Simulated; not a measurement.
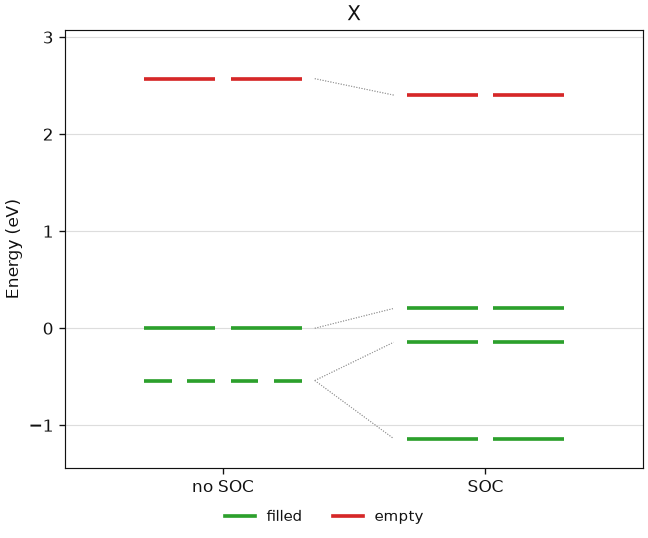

Levels at X, each bar one state with spin counted. Zero is the valence top without spin-orbit coupling, and the two sets are aligned on the mean of the six top valence states at X.

System: CsCl-type TlI, space group Pm-3m, 2 atoms in the cell, relaxed with r2SCAN+rVV10; cubic a = 4.186 Å. Run without spin-orbit coupling: HSE06, built-in PAW set, 4×4×4 k mesh, 420 eV cutoff, fixed occupations. Run with it: HSE06, built-in PAW set, 4×4×4 k mesh, 420 eV cutoff, fixed occupations. Neither carries moments.

**What happens to the direct gaps?**

The vertical gap goes from 2.57 to 2.20 eV at X.

**And the smallest gap over all k points computed?**

It narrows from 2.21 eV (valence top at X, conduction bottom at R) to 1.26 eV.

The k mesh is thin for exact exchange. The PAW data sets were made with another functional.

Of two timed runs behind this (inputs of 2 atoms), the shorter needed 36 s of wall time and the longer 2.6 min, on 2 threads (processor not recorded). Of these: HSE06 single point, 36 s. The program was a development build.
